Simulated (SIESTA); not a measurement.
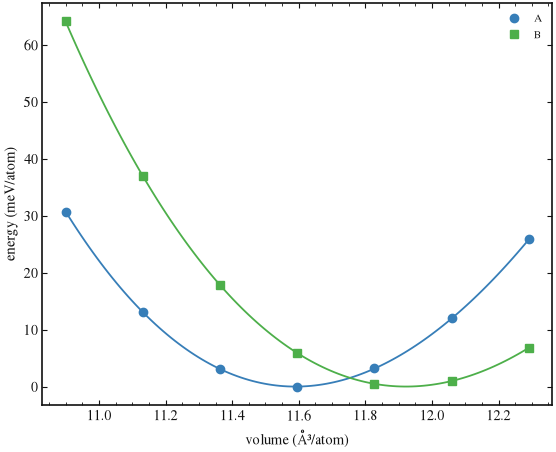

The figure compares two calculations of the energy against volume, each curve from its own zero. The first is for Ti₂O, space group P-3m1 (No. 164).

The cell holds 3 atoms.

Calculation (SIESTA 5.4.2): DFT in numerical atomic orbitals with pseudopotentials, no spin polarisation; energies at scaled volumes of the given cell, shape and fractions fixed, counted from the fit's minimum, third-order Birch-Murnaghan fit. Level: LDA.

- k mesh: 10×10×6
- occupations: Fermi–Dirac
- smearing width: 0.05 eV
- potentials: PseudoDojo 0.4 standard, converted to PSML, two zetas on semicore shells
- program settings: basis DZP, mesh cutoff 800 Ry

In the second, the level changes from LDA to PBEsol.

Which of A and B is the second calculation, and what did the change do?

Answer. B. The equilibrium volume rises from 11.59 to 11.92 Å³/atom (+2.8 %) and the bulk modulus falls from 216 to 201 GPa (−6.9 %).

For both, limits of the calculation: mulliken charges mean little with such far-reaching orbitals; the atomic fractions, and in a volume scan the shape, are frozen while scaling, which makes layered, chain and framework solids too stiff.

V0 and the bulk modulus come from third-order Birch–Murnaghan fits.

Wall time of the runs with 3 atoms in the input, where recorded: PBEsol single point (6 runs), 80 to 92 s each; LDA single point (6 runs), 79 to 88 s each; PBEsol equation of state, 9.8 min; LDA equation of state, 9.9 min. They ran on one thread of Intel Xeon 6975P-C (Granite Rapids). This isn't a like-for-like benchmark. The hosts were shared, so the times are rough.
